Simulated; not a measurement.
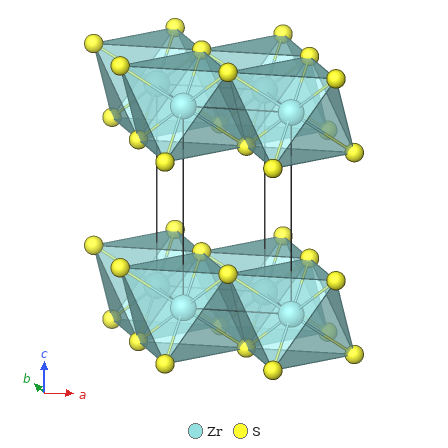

System: ZrS₂, space group P-3m1 (No. 164). The picture shows the cell.

Starting cell:
```xyz
3
Lattice="3.6852 0.0000 0.0000 -1.8426 3.1915 0.0000 0.0000 0.0000 6.7579" Properties=species:S:1:pos:R:3 pbc="T T T"
Zr    0.0000    0.0000    0.0000
S     1.8426    1.0638    5.3096
S     0.0000    2.1277    1.4483
```

Input of one of the runs behind the figure:
```
crystal:
  lattice:
    - [3.6852084581, 0.0, 0.0]
    - [-1.8426042291, 3.191484143, 0.0]
    - [0.0, 0.0, 6.757906782]
  atoms:
    - { symbol: Zr, position: [0.0, 0.0, 0.0] }
    - { symbol: S, position: [0.6666666667, 0.3333333333, 0.7856835638] }
    - { symbol: S, position: [0.3333333333, 0.6666666667, 0.2143164362] }
basis:
  ecutwfc: 420
kpoints:
  mp_grid: { grid: [12, 12, 4] }
hamiltonian:
  xc: pbe
scf:
  occupations: { method: gaussian, width: 0.02 }
output:
  forces: true
  stress: true
  eigenvalues: true
```

Run as:
```bash
dft run input.yaml --threads 1 --pin off --max-ram 2560MiB --backend cpu --events-out ev --progress --plain --runs-dir out
```

Computed with an electronic-structure code: energy, stress and cell of a relaxed crystal along a series of strains, atoms and what the cell freedom names relaxed within the symmetry; stress is positive in compression; plane waves with PAW datasets, Γ-centred k mesh; energies extrapolated to zero smearing. Level: PBE, no spin polarisation.

```tsv
setting	value
wave cutoff	420 eV
k mesh	12×12×4
occupations	Gaussian
smearing width	0.02 eV
strain kind	uniaxial along a
cell freedom	lengths b and c free, angles held
```

Describe the result: the energy change and stress xx against strain. The strain takes the values −3, −2, −1, 0, 1, 2, 3 %.

The energy rises on both sides of the starting structure, which is therefore the lowest of these points. The energy change is 8.45 meV/atom at strain −3 % and 7.49 meV/atom at 3 %; the lowest computed point is at strain 0 % (0.00 meV/atom), and no other minimum shows. The stress xx falls from 3.47 GPa at strain −3 % to −2.96 GPa at 3 %, and changes sign near 0 %.

```tsv
strain (%)	energy change (meV/atom)	stress xx (GPa)
-3	8.45	3.47
-2	3.68	2.24
-1	0.90	1.09
0	0.00	0.00
1	0.87	-1.04
2	3.40	-2.03
3	7.49	-2.96
```

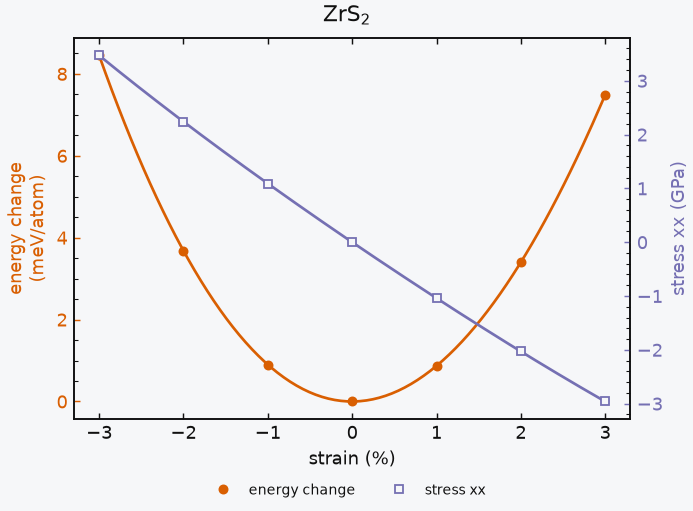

Caveats: weakly bound, no dispersion correction.

Wall time of the runs with 3 atoms in the input: PBE single point, 2.9 s on one thread of Intel Xeon Platinum 8488C (Sapphire Rapids); PBE cell relaxation (6 runs), 2 to 3.1 min each on one thread of Intel Xeon Platinum 8259CL (Skylake/Cascade Lake). This isn't a like-for-like benchmark. The hosts were shared, and the program was a development build.
